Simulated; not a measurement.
## Two runs on SnS

System: SnS (Fm-3m, 2 atoms in the cell).
Method of run A: DFT, PBE, dispersion d3bjatm, plane waves, PAW, no spin polarisation.

The structure derives from an entry of the Crystallography Open Database. Text and figures count atoms from 1; the logs count them from 0 in places.

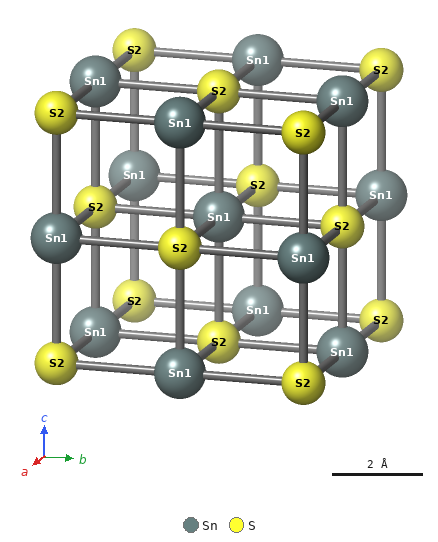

Fig. 1: The input geometry (ball-and-stick view of the cell 4 times as large as that of the calculation, set on its symmetry axes, seen at an oblique angle; atoms are numbered from 1 in the order of the input). Near neighbours in the crystal (not all of them lie inside the picture): Sn has 6 S at 2.90 Å; S has 6 Sn at 2.90 Å.

**Input, run A**
```yaml
crystal:
  lattice:
    - [0.0, 2.9, 2.9]
    - [2.9, 0.0, 2.9]
    - [2.9, 2.9, 0.0]
  atoms:
    - { symbol: Sn, position: [0.5, 0.5, 0.5] }
    - { symbol: S, position: [0.0, 0.0, 0.0] }
basis:
  ecutwfc: 420
  ecutrho_ratio: 4
kpoints:
  mp_grid: { grid: [8, 8, 8] }
hamiltonian:
  xc: pbe
  dispersion: d3bjatm
scf:
  occupations: { method: gaussian, width: 0.02 }
  mixing: { preconditioner: none }
output:
  forces: true
  eigenvalues: true
  stress: true
relax:
  adjacent_minimum: "off"
  f_tol: 0.005
  max_steps: 80
  cell: { stress_tol: 0.05 }
```

Command:
```bash
dft run input.yaml --threads 1 --pin off --max-ram 2560MiB --backend cpu --events-out ev --progress --plain --runs-dir out
```

Hardware: 1 thread of Arm Neoverse V1, 24 GiB of memory available, shared host.

**Output, shortened to warnings, some set-up lines, iterations and results (run A)**
```
Basis set: ecut = 420 eV, 941 PW (Γ), exchange–correlation on 60×60×60 points (8 copies of the dense FFT grid, shifted against one another)
Symmetry: 48 space group operations
k-points: 29 of 512
Initial density: superposition of atomic densities (neutral atoms: chi_scale 0, normalization atom), corrected by the library's trained network
[...]
SCF iter   1: F=—  HF=-6927.738326 eV  |F-HF|=—  |Δ(HF+E_count)|=         —  Δρ=5.27e-4  dr2=8.70e-5  ethr=1.77e-3  ⟨swp⟩=6.1  Hψ=2440  notcnv=0
SCF iter   2: F=—  HF=-6927.737021 eV  |F-HF|=—  |Δ(HF+E_count)|=   1.30e-3  Δρ=3.82e-4  dr2=5.34e-5  ethr=4.35e-7  ⟨swp⟩=3.0  Hψ=1030  notcnv=0
SCF iter   3: F=—  HF=-6927.737032 eV  |F-HF|=—  |Δ(HF+E_count)|=   1.08e-5  Δρ=1.58e-4  dr2=7.01e-6  ethr=2.67e-7  ⟨swp⟩=2.0  Hψ=685  notcnv=0
SCF iter   4: F=—  HF=-6927.737046 eV  |F-HF|=—  |Δ(HF+E_count)|=   1.49e-5  Δρ=6.42e-5  dr2=2.82e-6  ethr=3.51e-8  ⟨swp⟩=2.1  Hψ=639  notcnv=0
SCF iter   5: F=—  HF=-6927.737046 eV  |F-HF|=—  |Δ(HF+E_count)|=   3.25e-7  Δρ=3.71e-5  dr2=7.50e-7  ethr=1.41e-8  ⟨swp⟩=2.0  Hψ=499  notcnv=0
[... 17 lines ...]
SCF iter   3: F=—  HF=-6927.738541 eV  |F-HF|=—  |Δ(HF+E_count)|=   1.19e-8  Δρ=6.35e-7  dr2=9.41e-11  ethr=1.91e-11  ⟨swp⟩=2.0  Hψ=696  notcnv=0
SCF iter   4: F=—  HF=-6927.738541 eV  |F-HF|=—  |Δ(HF+E_count)|=  5.09e-11  Δρ=3.99e-7  dr2=6.93e-11  ethr=1.00e-12  ⟨swp⟩=6.4  Hψ=1995  notcnv=0
SCF iter   5: F=-6927.738541 eV  HF=-6927.738541 eV  |F-HF|=1.82e-12  |Δ(HF+E_count)|=  5.82e-11  Δρ=8.47e-8  dr2=3.03e-12  ethr=1.00e-12  ⟨swp⟩=3.9  Hψ=1854  notcnv=0
SCF 4 converged in 5 iterations: F = -6927.738541 eV  dr2 = 3.03e-12
relax step   4: F+E_penalty+E_count = -6927.73854128 eV  Δ(F+E_penalty+E_count) = +9.937e-5 eV  max|allowed force component| = 1.913e-29 eV/Å  Δτ_max = 0.0000 Å  P = -0.008 …
basis re-selected at this cell: Δ(F+E_penalty+E_count) = +9.937e-5 eV, ΔP = +0.001 GPa vs the last step (what re-selecting the basis moved, of the pressure what is left beyond the Pulay correction that the steps carried, after the strain that the cell walked since its last selection, with what the …
SCF converged after 5 iterations
Free energy (F): -6927.738541 eV
Harris-Foulkes:  -6927.738541 eV  (|F-HF|=1.82e-12)
Internal energy: -6927.738541 eV  (E = F + TS)
E sigma→0 (E₀):  -6927.738541 eV
Fermi energy:    9.182832 eV
--- Per-component energies (eV) ---
  E_band       = -97.575577
  E_kinetic    = 291.497140
  E_local      = -1046.469287  (includes V_loc(G=0)·N_el)
  E_nonlocal   = -4.315634
  E_hartree    = 599.794125
  E_xc         = -480.723460
  E_vxc        = -184.358032  (∫ρ·V_xc dr)
  E_paw        = -4732.500426  (= ΣΔE_a)
  E_vpaw       = -353.517956  (= ΣTr[D̂ρ^β])
  E_aug_tail   = 0.000001  (compensation charges beyond the density's cutoff)
  E_ewald      = -1554.373500
  E_disp       = -0.647502  (pairwise vdW)
  E_smearing   = -0.000000  (= −TS)
  E_closure    = 0.000000  (closes the sum)
  Σ components = -6927.738541   (vs F -6927.738541, Δ=0.00e0)
--- Forces (eV/Å), atoms counted from 1 ---
  atom   1  Sn     0.00000000    -0.00000000     0.00000000
  atom   2  S     -0.00000000    -0.00000000    -0.00000000
  max |Σ_I F_I| component: 3.75e-29 eV/Å
--- Stress (GPa, compression-positive) ---
       -0.008223      -0.000000      -0.000000
       -0.000000      -0.008223      -0.000000
       -0.000000      -0.000000      -0.008223
  P = ⅓ Tr σ = -0.0082 GPa (-0.082 kbar)
--- Relaxed structure (3 steps of the walk, 3 accepted, 1 SCFs on fresh bases) ---
  F+E_penalty+E_count = -6927.73854128 eV   max|allowed force component| = 1.913e-29 eV/Å   (the final SCF, on the basis selected at the relaxed cell)
  cell:  # Å, volume = 48.1494 Å³
    - [-7.961518801399358e-34, 2.8874892380377255, 2.8874892380377255]
    - [2.8874892380377255, -6.330393495532218e-36, 2.8874892380377255]
    - [2.8874892380377255, 2.8874892380377255, -2.2925291993471424e-34]
  atoms:
    - { symbol: Sn, position: [0.5, 0.5, 0.5] }
    - { symbol: S, position: [-6.917851811228886e-37, -3.2859796106308374e-36, -4.323657382389235e-36] }
```

For run B the input was changed thus:
```diff
-  ecutrho_ratio: 4
-  dispersion: d3bjatm
+  dispersion: d3bj
-  mixing: { preconditioner: none }
```

Predict how the results change.

The total energies belong to different models, so their difference says nothing on which is more stable or more accurate. The volume per atom goes from 24.07 to 23.99 Å³. The SCF takes 26 iterations over all geometry steps against 19.

**Output, shortened to warnings, some set-up lines, iterations and results (run B)**
```
Basis set: ecut = 420 eV, 941 PW (Γ), exchange–correlation on 60×60×60 points (8 copies of the dense FFT grid, shifted against one another)
Symmetry: 48 space group operations
k-points: 29 of 512
Initial density: superposition of atomic densities (neutral atoms: chi_scale 0, normalization atom), corrected by the library's trained network
[...]
SCF iter   1: F=—  HF=-6927.771011 eV  |F-HF|=—  |Δ(HF+E_count)|=         —  Δρ=5.27e-4  dr2=8.70e-5  ethr=1.77e-3  ⟨swp⟩=6.1  Hψ=2440  notcnv=0
SCF iter   2: F=—  HF=-6927.769709 eV  |F-HF|=—  |Δ(HF+E_count)|=   1.30e-3  Δρ=3.85e-4  dr2=6.06e-5  ethr=4.35e-7  ⟨swp⟩=3.0  Hψ=1030  notcnv=0
SCF iter   3: F=—  HF=-6927.769717 eV  |F-HF|=—  |Δ(HF+E_count)|=   8.60e-6  Δρ=1.62e-4  dr2=1.02e-5  ethr=3.03e-7  ⟨swp⟩=2.0  Hψ=659  notcnv=0
SCF iter   4: F=—  HF=-6927.769732 eV  |F-HF|=—  |Δ(HF+E_count)|=   1.50e-5  Δρ=5.94e-5  dr2=1.72e-6  ethr=5.09e-8  ⟨swp⟩=2.0  Hψ=696  notcnv=0
SCF iter   5: F=—  HF=-6927.769731 eV  |F-HF|=—  |Δ(HF+E_count)|=   1.07e-6  Δρ=1.75e-5  dr2=1.67e-7  ethr=8.61e-9  ⟨swp⟩=2.1  Hψ=606  notcnv=0
[... 24 lines ...]
SCF iter   6: F=-6927.772149 eV  HF=-6927.772149 eV  |F-HF|=2.73e-12  |Δ(HF+E_count)|=  9.09e-13  Δρ=1.33e-8  dr2=4.39e-14  ethr=1.00e-12  ⟨swp⟩=1.0  Hψ=406  notcnv=0
SCF iter   7: F=-6927.772149 eV  HF=-6927.772149 eV  |F-HF|=9.09e-13  |Δ(HF+E_count)|=  1.82e-12  Δρ=1.27e-9  dr2=4.64e-16  ethr=1.00e-12  ⟨swp⟩=1.0  Hψ=406  notcnv=0
SCF iter   8: F=-6927.772149 eV  HF=-6927.772149 eV  |F-HF|=1.82e-12  |Δ(HF+E_count)|=  9.09e-13  Δρ=2.89e-10  dr2=2.35e-17  ethr=1.00e-12  ⟨swp⟩=2.3  Hψ=1086  notcnv=0
SCF 4 converged in 8 iterations: F = -6927.772149 eV  dr2 = 2.35e-17
relax step   4: F+E_penalty+E_count = -6927.77214859 eV  Δ(F+E_penalty+E_count) = +1.225e-4 eV  max|allowed force component| = 2.321e-29 eV/Å  Δτ_max = 0.0000 Å  P = -0.013 …
basis re-selected at this cell: Δ(F+E_penalty+E_count) = +1.225e-4 eV, ΔP = +0.000 GPa vs the last step (what re-selecting the basis moved, of the pressure what is left beyond the Pulay correction that the steps carried, after the strain that the cell walked since its last selection, with what the …
SCF converged after 8 iterations
Free energy (F): -6927.772149 eV
Harris-Foulkes:  -6927.772149 eV  (|F-HF|=1.82e-12)
Internal energy: -6927.772149 eV  (E = F + TS)
E sigma→0 (E₀):  -6927.772149 eV
Fermi energy:    9.231511 eV
--- Per-component energies (eV) ---
  E_band       = -96.699602
  E_kinetic    = 291.598513
  E_local      = -1043.800768  (includes V_loc(G=0)·N_el)
  E_nonlocal   = -4.304538
  E_hartree    = 598.881361
  E_xc         = -480.765644
  E_vxc        = -184.416659  (∫ρ·V_xc dr)
  E_paw        = -4732.515001  (= ΣΔE_a)
  E_vpaw       = -353.538874  (= ΣTr[D̂ρ^β])
  E_aug_tail   = 0.000001  (compensation charges beyond the density's cutoff)
  E_ewald      = -1556.182665
  E_disp       = -0.683409  (pairwise vdW)
  E_smearing   = -0.000000  (= −TS)
  E_closure    = 0.000000  (closes the sum)
  Σ components = -6927.772149   (vs F -6927.772149, Δ=0.00e0)
--- Forces (eV/Å), atoms counted from 1 ---
  atom   1  Sn     0.00000000    -0.00000000     0.00000000
  atom   2  S     -0.00000000     0.00000000    -0.00000000
  max |Σ_I F_I| component: 4.62e-29 eV/Å
--- Stress (GPa, compression-positive) ---
       -0.012793      -0.000000      -0.000000
       -0.000000      -0.012793      -0.000000
       -0.000000      -0.000000      -0.012793
  P = ⅓ Tr σ = -0.0128 GPa (-0.128 kbar)
--- Relaxed structure (3 steps of the walk, 3 accepted, 1 SCFs on fresh bases) ---
  F+E_penalty+E_count = -6927.77214859 eV   max|allowed force component| = 2.321e-29 eV/Å   (the final SCF, on the basis selected at the relaxed cell)
  cell:  # Å, volume = 47.9817 Å³
    - [4.0762976263164716e-34, 2.884132341347516, 2.884132341347516]
    - [2.884132341347516, -4.0762976263164716e-34, 2.884132341347516]
    - [2.884132341347516, 2.884132341347516, 1.0190744065791177e-34]
  atoms:
    - { symbol: Sn, position: [0.5, 0.5, 0.5] }
    - { symbol: S, position: [4.150711087288722e-36, -3.977764791984003e-36, -3.9777647920355954e-36] }
```

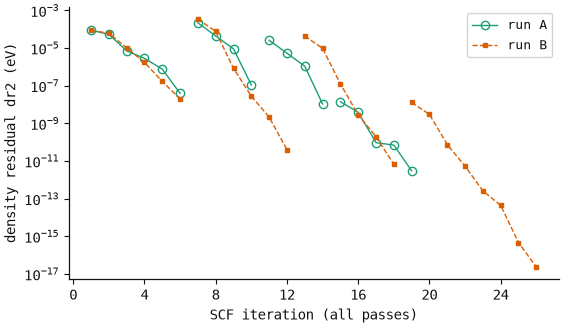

Fig. 2: Convergence of the two runs: density residual dr2 against the SCF iteration. A break in a curve parts two SCF passes. Run A takes 19 iterations in all, and run B takes 26.

**The two runs side by side**

| quantity | run A | run B |
| --- | --- | --- |
| outcome | converged | converged |
| free energy per atom (eV) | −3463.8693 | −3463.8861 |
| gap on the mesh (eV) | 0.65 | 0.66 |
| pressure (GPa) | −0.01 | −0.01 |
| volume per atom (Å³) | 24.07 | 23.99 |
| largest force (eV/Å) | 0.000 | 0.000 |
| SCF iterations | 19 | 26 |
| irreducible k-points | 29 | 29 |
| wall time (shared host) | 5.8 s | 5.7 s |
